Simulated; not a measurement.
Run report: TaRu, band-structure calculation

- system: TaRu (P4/mmm, 2 atoms in the cell)
- method: DFT PBE, scalar-relativistic, plane waves, PAW, no spin polarisation

The structure derives from an entry of the Crystallography Open Database. Figures and captions count atoms from 1; the log counts them from 0 in places.

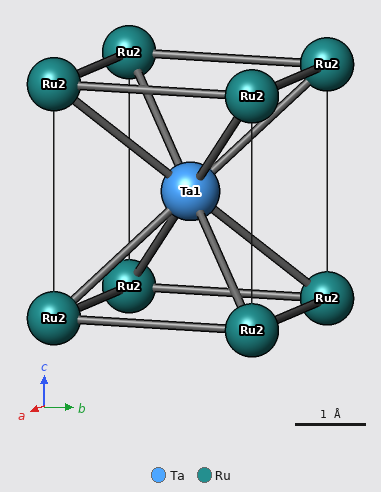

Figure 1. The structure (ball-and-stick view of the cell of the calculation, seen slightly off an axis; atoms are numbered from 1 in the order of the input).

## Results in brief

| quantity | value |
| --- | --- |
| outcome | converged |
| space group (tolerance 0.01 Å) | P4/mmm (123) |
| electrons treated | 29 |
| free energy | −15811.5628 eV |
| Fermi energy | 21.117 eV |
| gap on the k-point mesh | none (metallic) |
| pressure | 0.00 GPa |
| largest force (length of the vector) | under 0.001 eV/Å |
| hardware | 1 thread of an Arm (aarch64) CPU, shared host |
| wall time | 33 s |
| peak memory | 0.48 GiB |

## Remarks

Spin–orbit coupling is left out, which matters for Ta.

## The input
```yaml
crystal:
  lattice:
    - [3.0563393349, 0.0, 0.0]
    - [0.0, 3.0563393349, 0.0]
    - [0.0, 0.0, 3.4225963286]
  atoms:
    - { symbol: Ta, position: [0.5, 0.5, 0.5] }
    - { symbol: Ru, position: [0.0, 0.0, 0.0] }
basis:
  ecutwfc: 420
kpoints:
  mp_grid: { grid: [14, 14, 12] }
  band_path:
    path:
      - [[0.0, 0.0, 0.0], [0.0, 0.5, 0.0], [0.5, 0.5, 0.0], [0.0, 0.0, 0.0], [0.0, 0.0, 0.5], [0.0, 0.5, 0.5], [0.5, 0.5, 0.5], [0.0, 0.0, 0.5]]
      - [[0.0, 0.5, 0.0], [0.0, 0.5, 0.5]]
      - [[0.5, 0.5, 0.0], [0.5, 0.5, 0.5]]
    npoints: 14
hamiltonian:
  xc: pbe
scf:
  occupations: { method: gaussian, width: 0.1 }
output:
  forces: true
  stress: true
  eigenvalues: true
  populations: true
  dos: { projected: true, de: 0.02, nscf_kmesh: { grid: [21, 21, 18] } }
  bader: true
```

## The program's output
```
Engine: dft, aarch64-unknown-linux-gnu
Pseudopotentials: kind: paw
Pseudopotential: Ta, paw, valence charge 13, recommended cutoff 420 eV (normal), Ta.paw
Pseudopotential: Ru, paw, valence charge 16, recommended cutoff 420 eV (normal), Ru.paw
Functional definition: PBE
  parameter kappa = 0.804
  parameter beta = 0.06672455060314922
  exchange = pbe_x(kappa = kappa, mu = beta*pi^2/3)
  correlation = pbe_c(beta = beta)
Crystal: 2 atoms, lattice volume = 31.971 Å³
Basis set: ecut = 420 eV, 643 PW (Γ), exchange–correlation on 48×48×48 points (8 copies of the dense FFT grid, shifted against one another)
Bands: 19, of which v1, the nominal top of the filled ones, is band 15 counted from 1 (14 counted from 0)
Symmetry: 16 space group operations
Space group: P4/mmm (ITA 123), of the structure as read, at distance tolerance 3.2e-5 Å
k-points: 252 of 2352
Non-local potential: Ta, projectors of the file, l = 0: 3, l = 1: 2, l = 2: 2, l = 3: 1
Non-local potential: Ru, projectors of the file, l = 0: 3, l = 1: 2, l = 2: 2, l = 3: 1
PAW form: soft (Blöchl's): semilocal exchange-correlation on the pseudo side does not see the compensation charge
PAW one-centre angular grid: Ta, 590 points (default); XC on 64 Gauss nodes
PAW one-centre angular grid: Ru, 590 points (default); XC on 64 Gauss nodes
Initial density: superposition of atomic densities (neutral atoms: chi_scale 0, normalization atom), corrected by the library's trained network
Initial wavefunctions: pseudopotential atomic-orbital guess
Functional: x = pbe(κ = 0.804, μ = 0.2195149727645171), c = pbe(β = 0.06672455060314922)
SCF iter   1: F=—  HF=-15811.562478 eV  |F-HF|=—  |Δ(HF+E_count)|=         —  Δρ=4.26e-3  dr2=7.60e-3  ethr=1.77e-3  ⟨swp⟩=5.1  Hψ=20013  notcnv=0
preconditioner: auto → none  [metal: Δε(μ)=0.024 eV  Ē_g=5.498 eV  σ=0.100 eV  W_gap=0.13  n_scr=6 (ndim 8)  ℏωp=23.7 eV  f_vac=0.000  D(μ)=1.63/eV (n_scr^D=18)  sad-step TF]
SCF iter   2: F=—  HF=-15811.563342 eV  |F-HF|=—  |Δ(HF+E_count)|=   8.64e-4  Δρ=3.13e-3  dr2=5.17e-3  ethr=2.62e-5  ⟨swp⟩=2.1  Hψ=9383  notcnv=0
SCF iter   3: F=—  HF=-15811.562756 eV  |F-HF|=—  |Δ(HF+E_count)|=   5.86e-4  Δρ=7.55e-4  dr2=9.24e-5  ethr=1.78e-5  ⟨swp⟩=1.5  Hψ=4928  notcnv=0
SCF iter   4: F=—  HF=-15811.562760 eV  |F-HF|=—  |Δ(HF+E_count)|=   3.83e-6  Δρ=3.34e-4  dr2=3.79e-5  ethr=3.19e-7  ⟨swp⟩=2.0  Hψ=8402  notcnv=0
SCF iter   5: F=—  HF=-15811.562757 eV  |F-HF|=—  |Δ(HF+E_count)|=   3.23e-6  Δρ=4.29e-5  dr2=1.44e-7  ethr=1.31e-7  ⟨swp⟩=2.5  Hψ=7169  notcnv=0
SCF iter   6: F=-15811.562757 eV  HF=-15811.562757 eV  |F-HF|=9.61e-9  |Δ(HF+E_count)|=   9.73e-8  Δρ=8.03e-6  dr2=1.90e-8  ethr=3.45e-10  ⟨swp⟩=5.2  Hψ=18925  notcnv=0
the search or the solves at the SCF's close seem to have found levels that the self-consistency loop had missed (the run counts 1). By its estimate they hold under 1e-12 electrons; where the run keeps them, the occupations were computed again with them
SCF 1 converged in 6 iterations: F = -15811.562757 eV  dr2 = 1.90e-8
  greatest PAW one-centre occupation: 0.999 electrons in one spin orbital (limit 2), on the Ta atom at site 0 (counted from 0), in its partial waves of l = 0
NSCF: frozen V_eff on 129 k-points
NSCF: frozen V_eff on 660 k-points
SCF converged after 6 iterations
Free energy (F): -15811.562757 eV
Harris-Foulkes:  -15811.562757 eV  (|F-HF|=9.61e-9)
Internal energy: -15811.554505 eV  (E = F + TS)
E sigma→0 (E₀):  -15811.558631 eV
Entropy (-TS):   -0.008251 eV (-4.126 meV/atom)
Fermi energy:    21.117240 eV
--- Per-component energies (eV) ---
  E_band       = -179.043599
  E_kinetic    = 879.793674
  E_local      = -1943.119306  (includes V_loc(G=0)·N_el)
  E_nonlocal   = 357.249414
  E_hartree    = 652.545126
  E_xc         = -409.146088
  E_vxc        = -443.418401  (∫ρ·V_xc dr)
  E_paw        = -11857.290943  (= ΣΔE_a)
  E_vpaw       = -334.637173  (= ΣTr[D̂ρ^β])
  E_aug_tail   = -0.000020  (compensation charges beyond the density's cutoff)
  E_ewald      = -3491.586363
  E_smearing   = -0.008251  (= −TS)
  E_closure    = 0.000000  (closes the sum)
  Σ components = -15811.562757   (vs F -15811.562757, Δ=0.00e0)
--- Forces (eV/Å), atoms counted from 1 ---
  atom   1  Ta     0.00000000    -0.00000000    -0.00000000
  atom   2  Ru    -0.00000000     0.00000000     0.00000000
  max |Σ_I F_I| component: 1.68e-29 eV/Å
--- Stress (GPa, compression-positive) ---
       -0.002823      -0.000000       0.000000
       -0.000000      -0.002823      -0.000000
        0.000000      -0.000000       0.001244
  P = ⅓ Tr σ = -0.0015 GPa (-0.015 kbar)
--- Band table (eV; the first three rows and the last of 252) ---
  k-point 0: bands = ["-51.7582", "-47.2705", "-21.7532", "-21.7157", "-21.7157", "-13.6988", "-13.5559", "-13.5559", "12.5579", "15.3982", "15.6302", "18.8271", "18.8271", "19.7201", "21.5320", "22.9447", "25.4198", "25.5266", "25.5266"]
  k-point 1: bands = ["-51.7579", "-47.2705", "-21.7551", "-21.7150", "-21.7150", "-13.7110", "-13.5567", "-13.5567", "12.6890", "15.4865", "15.6954", "18.8488", "18.8488", "19.7553", "21.3765", "22.9188", "25.1593", "25.1593", "25.3446"]
  k-point 2: bands = ["-51.7570", "-47.2704", "-21.7603", "-21.7131", "-21.7131", "-13.7442", "-13.5586", "-13.5586", "13.0714", "15.7317", "15.8884", "18.9154", "18.9154", "19.8554", "20.9475", "22.8074", "24.3578", "24.3578", "25.1372"]
  k-point 251: bands = ["-51.7306", "-47.2263", "-21.8474", "-21.8474", "-21.7549", "-13.9559", "-13.9559", "-13.7876", "17.3223", "17.7808", "17.7808", "17.9599", "18.6452", "18.6452", "20.7946", "21.4843", "24.7869", "26.2806", "28.7081"]
--- Löwdin populations: 2 sites ---
  site symbol       q [e]
     0     Ta     12.6720
     1     Ru     16.1107
  spilling = 0.007494 (of n_electrons = 29.000000)
--- Bader charges: 2 sites ---
  site symbol  charge [e]  shift [e]
     0     Ta      1.0961     0.0011
     1     Ru     -1.0961     0.0011
  estimated error of the sums over rays = 6.9e-4 e
```

## File bader_charges.tsv
```
# site	symbol	x_ang	y_ang	z_ang	partial_charge_e	electrons	volume_ang3	relative_density_drop	shared_charge_e	partial_wave_shift_e
# quadrature_error_electrons = 6.9e-4
0	Ta	1.5282	1.5282	1.7113	1.09607	71.90393	13.98	-	1.09607	0.00113
1	Ru	0.0000	0.0000	0.0000	-1.09607	45.09607	18.00	-	-1.09607	0.00113
```

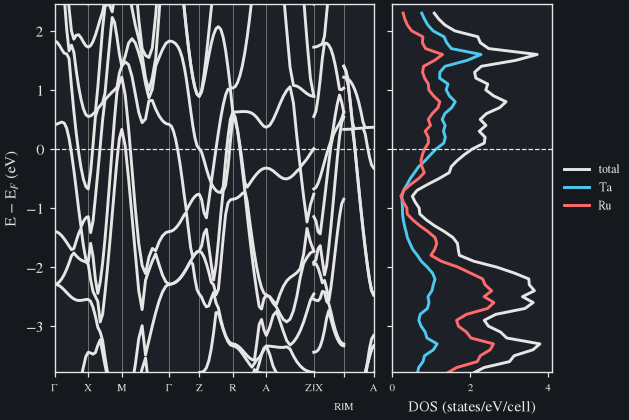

Figure 2. Band structure along Γ–X–M–Γ–Z–R–A–Z|X–R|M–A and density of states (projected on Löwdin-orthogonalised atomic shells), with energies from the Fermi level. Bands cross the Fermi level: a metal at this level of theory.
